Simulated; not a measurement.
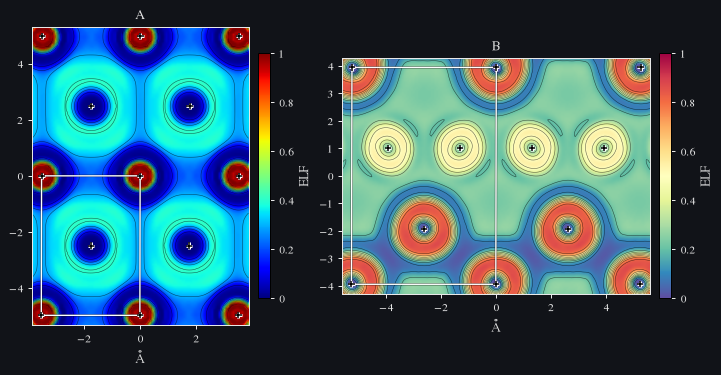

The electron localisation function of 2 systems, each on a plane through atoms (crosses mark nuclei in the plane).

Computed with DFT PBEsol, scalar-relativistic, plane waves, PAW.

System 1: SrPd$_{2}$, the (010) plane of the standardised cell. Space group C2/m; changed on purpose from its base cell (uniaxial strain along c, a, b and atoms relaxed: -4.5 %); computed pressure about 2 GPa in this cell.

```cif
data_structure
_symmetry_space_group_name_H-M 'P 1'
_symmetry_Int_Tables_number 1
_cell_length_a 5.2511
_cell_length_b 5.5790
_cell_length_c 7.8900
_cell_angle_alpha 90.000
_cell_angle_beta 89.872
_cell_angle_gamma 90.000
_cell_volume 231.14
loop_
_atom_site_label
_atom_site_type_symbol
_atom_site_fract_x
_atom_site_fract_y
_atom_site_fract_z
_atom_site_occupancy
Sr1 Sr 0.00000 0.25000 0.12198 1
Sr2 Sr 0.50000 0.75000 0.62198 1
Sr3 Sr 0.49959 0.25000 0.37802 1
Sr4 Sr 0.99959 0.75000 0.87802 1
Pd1 Pd 0.74979 0.75000 0.25000 1
Pd2 Pd 0.24979 0.25000 0.75000 1
Pd3 Pd 0.49979 0.50000 0.00000 1
Pd4 Pd 0.99979 0.00000 0.50000 1
Pd5 Pd 0.24979 0.75000 0.25000 1
Pd6 Pd 0.74979 0.25000 0.75000 1
Pd7 Pd 0.49979 0.00000 0.00000 1
Pd8 Pd 0.99979 0.50000 0.50000 1
```

System 2: LiPb, the (101) plane of the conventional cell. Space group Pm-3m; computed without spin polarisation.

**Match each panel to its system.**

Panel A is system 2, LiPb: the plane holds Li and Pb. Li–Pb (3.05 Å): the ELF is about 0.40 at the midpoint. Panel B is system 1, SrPd$_{2}$: the plane holds Sr and Pd. Pd–Pd (2.63 Å): the ELF is about 0.20 at the midpoint (no shared electron pair shows on this line).

Time and hardware: of two timed runs behind this (PBEsol cell relaxation; inputs of 2 to 6 atoms), the shorter took 29 s of wall time and the longer 4.3 min, on one thread of Arm Neoverse V1. Launch command of the longer: `dft run input.yaml --threads 1 --pin off --max-ram 2560MiB --backend cpu --events-out ev --progress --plain --runs-dir out`. The hosts were shared, and the program was a development build.
